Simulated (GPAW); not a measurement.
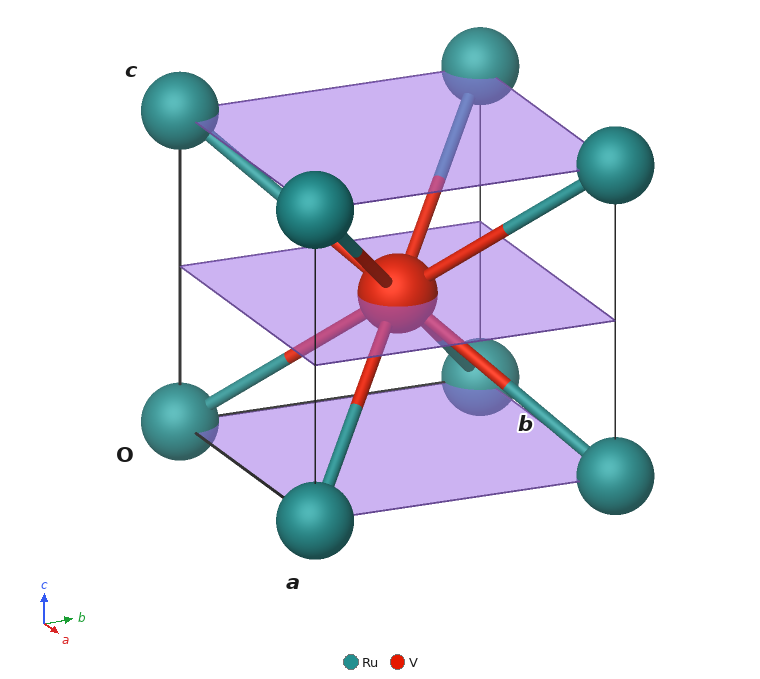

Every member of one family of equally spaced planes, hx + ky + lz = a whole number, that cuts the unit cell is shaded (one member passes through the origin O). Crystal: VRu, an entry of the Crystallography Open Database, as set up for an electronic-structure calculation. All values are computed from the atomic coordinates in the standard setting (tolerance 0.002 Å).

a = 2.990 Å, b = 2.990 Å, c = 2.990 Å, α = 90.00°, β = 90.00°, γ = 90.00°.

### What are the Miller indices?

(0 0 2); the opposite sign names the same planes. The member next to the origin meets the axes a never, b never, c at 1/2.

### What is the spacing?

d = 1.495 Å.

### Which atoms of the cell lie in these planes (within 0.03 Å)?

The Ru atom, the V atom.

### The space group is Pm-3m (No. 221). How many reflections hkl are equivalent to this one (itself included), and does it occur?

6 reflections are equivalent in the Laue class m-3m. The space group allows the reflection.

The PBE single point behind this (2 atoms in its input) took 47 s of wall time on one thread of Arm Neoverse V2. The host was shared with other jobs.
